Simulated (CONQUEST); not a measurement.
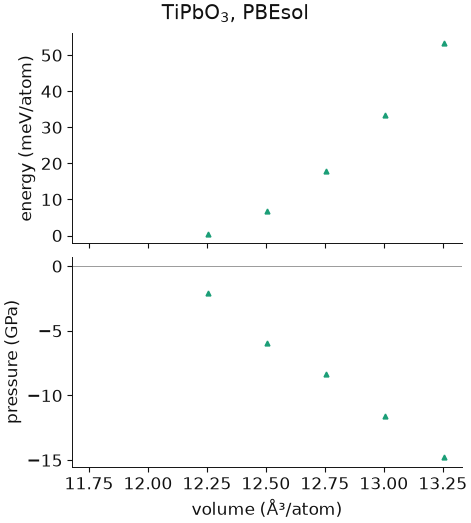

Plotted: energy and pressure against volume for TiPbO₃, space group Pm-3m (No. 221).

Structure:
```
CELL_PARAMETERS angstrom
3.96905 0.00000 0.00000
0.00000 3.96905 0.00000
0.00000 0.00000 3.96905
ATOMIC_POSITIONS crystal
Pb 0.00000 0.00000 0.00000
Ti 0.50000 0.50000 0.50000
O 0.50000 0.50000 0.00000
O 0.00000 0.50000 0.50000
O 0.50000 0.00000 0.50000
```

Calculation (CONQUEST 1.3): DFT in numerical atomic orbitals with pseudopotentials, no spin polarisation; energies at scaled volumes of the given cell, shape and fractions fixed, counted from the fit's minimum, third-order Birch-Murnaghan fit. Level: PBEsol.

- k mesh: 7×7×7
- occupations: Fermi–Dirac
- smearing width: 0.05 eV
- potentials: PseudoDojo NC PBEsol
- program settings: basis DZP, grid points 48,48,48

The points at volume 11.75 Å³/atom and 12.01 Å³/atom are left out of the plot. What values does the calculation give there?

```csv
volume (Å³/atom),energy (meV/atom),pressure (GPa)
11.75,7.40,6.16
12.01,0.91,2.37
```

Limits of the calculation: spin-orbit coupling left out, heavy elements.

The PBEsol equation of state behind this took 18 min of wall time on one thread of Intel Xeon 6975P-C (Granite Rapids). The host was shared with other jobs, which can slow a run.
